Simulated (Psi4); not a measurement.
# CHF3 (trifluoromethane): B3LYP/6-31G(d) (Cartesian functions)

Aim: the energy change on altering one bond length of CHF3 (trifluoromethane) at B3LYP/6-31G* (Cartesian functions), from 2 runs. 

The results are computed with Psi4 1.11.

**Experimental background.**

NIST CCCBDB quotes, for the gas: dipole moment 1.65 D.

The runs below are set against these values where they give the same quantity.

## 1. The structure to begin with

CHF3: 5 atoms, total charge 0, spin state singlet. As SMILES, `FC(F)F`. Geometry: relaxed at PBE0-D4/def2-TZVP.

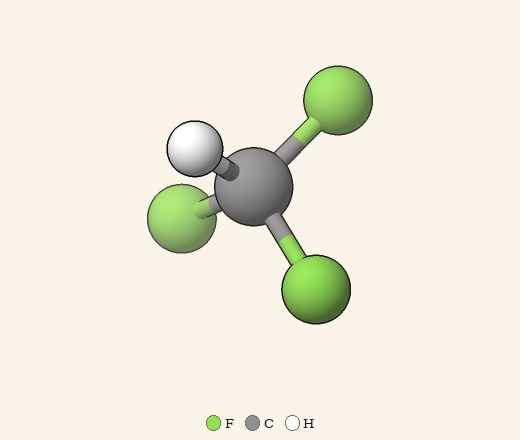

The structure, seen from a chosen angle (fluorine green, carbon grey, hydrogen white).

## 2. Energy and forces at B3LYP/6-31G(d) (Cartesian functions)

File chf3.xyz:

```xyz
5
CHF3
F     -0.668650    -0.329700     1.079190
C      0.019500     0.056360     0.006820
F      1.047350    -0.773770    -0.157470
F     -0.772570    -0.035090    -1.059420
H      0.374370     1.082210     0.130870
```

File run.py:

```python
import psi4

psi4.set_memory(2200000000)
psi4.set_num_threads(1)
psi4.core.set_output_file('psi4.out', False)

with open('chf3.xyz') as f:
    atoms = ''.join(f.readlines()[2:])
molecule = psi4.geometry('0 1\n' + atoms + 'symmetry c1\nno_reorient\nno_com')

options = {'basis': '6-31G*', 'puream': False, 'e_convergence': 1e-09, 'd_convergence': 1e-08, 'scf_type': 'pk', 'dft_radial_points': 99, 'dft_spherical_points': 590}
psi4.set_options(options)

energy_value, wavefunction = psi4.gradient('b3lyp', return_wfn=True)
print('gradient / Eh bohr^-1')
print(energy_value.np.round(6))
print(f'energy = {wavefunction.energy():.10f} Eh')
for k, v in sorted(psi4.core.scalar_variables().items()):
    print(f'{k:45s} {v:18.10f}')
```

Started as:

```sh
$ python run.py
```

psi4.out:

```text
[...]
  Running in c1 symmetry.
[...]
  Nuclear repulsion =  133.952934315841162
[...]
  Multiplicity = 1
[...]
  Nalpha       = 17
  Nbeta        = 17
[...]
    Number of basis functions: 62
[...]
   @RKS iter   1:  -338.17067050807600   -1.88513e-01   6.99199e-03 DIIS/ADIIS
[...]
   @RKS iter  10:  -338.22562986402932   -3.41061e-13   1.76963e-09 DIIS
[...]
    Orbital Energies [Eh]
    ---------------------
    Doubly Occupied:
       1A    -24.728591     2A    -24.728589     3A    -24.728585
       4A    -10.430631     5A     -1.313812     6A     -1.223921
       7A     -1.223917     8A     -0.712910     9A     -0.602557
      10A     -0.586631    11A     -0.586630    12A     -0.460692
      13A     -0.460690    14A     -0.425174    15A     -0.425173
      16A     -0.402668    17A     -0.388041
[...]
  @RKS Final Energy:  -338.22562986402932
   => Energetics <=
    Nuclear Repulsion Energy =            133.9529343158411621
    One-Electron Energy =                -735.9222807587224224
    Two-Electron Energy =                 293.8313883283807399
    DFT Exchange-Correlation Energy =     -30.0876717495287735
    Empirical Dispersion Energy =           0.0000000000000000
    VV10 Nonlocal Energy =                  0.0000000000000000
    Total Energy =                       -338.2256298640293153
[...]
 Multipole Moments:
 ------------------------------------------------------------------------------------
     Multipole            Electronic (a.u.)      Nuclear  (a.u.)        Total (a.u.)
 ------------------------------------------------------------------------------------
 L = 1.  Multiply by 2.5417464519 to convert [e a0] to [Debye]
 Dipole X            :          5.9476263           -5.7702031            0.1774231
 Dipole Y            :         17.1928426          -16.6799889            0.5128537
 Dipole Z            :          2.0793480           -2.0173015            0.0620465
 Magnitude           :                                                    0.5462120
[...]
  -Total Gradient:
     Atom            X                  Y                   Z
    ------   -----------------  -----------------  -----------------
       1        0.005514293140     0.002426234590    -0.009110789997
       2       -0.002647463755    -0.007660738784    -0.000918623979
       3       -0.008910897811     0.006158481270     0.001287799392
       4        0.006373184100    -0.000039083176     0.008872799737
       5       -0.000314765919    -0.000903939097    -0.000111872015
[...]
```

Standard output:

```text
gradient / Eh bohr^-1
[[ 5.514e-03  2.426e-03 -9.111e-03]
 [-2.647e-03 -7.661e-03 -9.190e-04]
 [-8.911e-03  6.158e-03  1.288e-03]
 [ 6.373e-03 -3.900e-05  8.873e-03]
 [-3.150e-04 -9.040e-04 -1.120e-04]]
energy = -338.2256298640 Eh
CURRENT ENERGY                                   -338.2256298640
CURRENT REFERENCE ENERGY                         -338.2256298640
DD SOLVATION ENERGY                                 0.0000000000
DFT FUNCTIONAL TOTAL ENERGY                      -338.2256298640
DFT TOTAL ENERGY                                 -338.2256298640
DFT VV10 ENERGY                                     0.0000000000
DFT XC ENERGY                                     -30.0876717495
GRID ELECTRONS ALPHA                               17.0000001453
GRID ELECTRONS BETA                                17.0000001453
GRID ELECTRONS TOTAL                               34.0000002905
NUCLEAR REPULSION ENERGY                          133.9529343158
ONE-ELECTRON ENERGY                              -735.9222807587
PCM POLARIZATION ENERGY                             0.0000000000
PE ENERGY                                           0.0000000000
SCF ITERATION ENERGY                             -338.2256298640
SCF ITERATIONS                                     10.0000000000
SCF TOTAL ENERGY                                 -338.2256298640
TWO-ELECTRON ENERGY                               293.8313883284
XC GRID RADIAL POINTS                              99.0000000000
XC GRID SPHERICAL POINTS                          590.0000000000
XC GRID TOTAL POINTS                           278600.0000000000
```

Wall time 8.1 s (1 thread of Intel Xeon Platinum 8488C (Sapphire Rapids), shared host); peak memory 0.71 GiB.

## 3. The distorted shape

File chf3.in:

```
memory 2.2 GB

molecule {
  0 1
  F     -1.094483    -1.560688     0.930334
  C     -0.406333    -1.174628    -0.142036
  F      0.621517    -2.004758    -0.306326
  F     -1.198403    -1.266078    -1.208276
  H      0.374370     1.082210     0.130870
  symmetry c1
}

set basis 6-31G*
set reference rks
set puream false
set e_convergence 1e-09
set d_convergence 1e-08
set scf_type pk
set dft_radial_points 99
set dft_spherical_points 590

gradient('b3lyp')
```

Started as:

```sh
$ psi4 -n 1 chf3.in chf3.out
```

chf3.out:

```text
[...]
  Running in c1 symmetry.
[...]
  Nuclear repulsion =  129.774981684903338
[...]
  Multiplicity = 1
[...]
  Nalpha       = 17
  Nbeta        = 17
[...]
    Number of basis functions: 62
[...]
   @RKS iter   1:  -337.99249206240074   -2.59831e-01   7.06155e-03 ADIIS/DIIS
[...]
   @RKS iter  11:  -338.05110282385840   -5.68434e-14   2.00248e-09 DIIS
[...]
    Orbital Energies [Eh]
    ---------------------
    Doubly Occupied:
       1A    -24.766139     2A    -24.766137     3A    -24.766133
       4A    -10.480115     5A     -1.341079     6A     -1.252744
       7A     -1.252740     8A     -0.714121     9A     -0.613141
      10A     -0.613140    11A     -0.566843    12A     -0.487808
      13A     -0.487806    14A     -0.452220    15A     -0.452219
      16A     -0.431386    17A     -0.281699
[...]
  @RKS Final Energy:  -338.05110282385840
   => Energetics <=
    Nuclear Repulsion Energy =            129.7749816849033380
    One-Electron Energy =                -726.7576308340890137
    Two-Electron Energy =                 288.8255410292162537
    DFT Exchange-Correlation Energy =     -29.8939947038889606
    Empirical Dispersion Energy =           0.0000000000000000
    VV10 Nonlocal Energy =                  0.0000000000000000
    Total Energy =                       -338.0511028238584004
[...]
 Multipole Moments:
 ------------------------------------------------------------------------------------
     Multipole            Electronic (a.u.)      Nuclear  (a.u.)        Total (a.u.)
 ------------------------------------------------------------------------------------
 L = 1.  Multiply by 2.5417464519 to convert [e a0] to [Debye]
 Dipole X            :         -0.9782983            0.9475479           -0.0307504
 Dipole Y            :         -2.8280365            2.7391234           -0.0889131
 Dipole Z            :         -0.3419709            0.3312409           -0.0107300
 Magnitude           :                                                    0.0946903
[...]
  -Total Gradient:
     Atom            X                  Y                   Z
    ------   -----------------  -----------------  -----------------
       1       -0.006846380924    -0.014916946675     0.001627191154
       2       -0.000884523577    -0.002562976660    -0.000302966230
       3       -0.001589662944    -0.016277811926    -0.002158327310
       4       -0.007180458417    -0.014004390887    -0.004919487540
       5        0.016515261126     0.047742926715     0.005772809536
[...]
```

Wall time 8.4 s (1 thread of Intel Xeon Platinum 8488C (Sapphire Rapids), shared host); peak memory 0.69 GiB.

## 4. Outcome

Level: B3LYP/6-31G* (Cartesian functions).

| quantity | value |
| --- | --- |
| first shape: total energy | -338.22563 Eh |
| first shape: dipole moment | 1.39 D |
| first shape: HOMO energy | -10.56 eV |
| first shape: LUMO energy | 3.23 eV |
| first shape: HOMO–LUMO gap | 13.79 eV |
| first shape: largest force on an atom | 0.562 eV/Å |
| distorted shape: total energy | -338.05110 Eh |
| distorted shape: dipole moment | 0.24 D |
| distorted shape: HOMO energy | -7.67 eV |
| distorted shape: LUMO energy | -3.98 eV |
| distorted shape: HOMO–LUMO gap | 3.68 eV |
| distorted shape: largest force on an atom | 2.615 eV/Å |
| energy change with the C2–H5 bond stretched from 1.093 to 2.404 Å | 4.749 eV |

One bond (distorted shape) is far stretched, which a spin-restricted single reference describes badly; a broken-symmetry solution may lie lower. With the C2–H5 bond stretched from 1.093 to 2.404 Å the energy rises by 4.75 eV (458 kJ/mol). The first shape isn't relaxed at this level, so the change isn't measured from a minimum. A restricted reference can't describe the breaking bond well at this length. The largest force (first shape) is 0.56 eV/Å: the shape isn't a stationary point for this species at this level. The measured dipole moment is 1.65 D (NIST CCCBDB); the computed value is 0.26 D (16 %) too low.
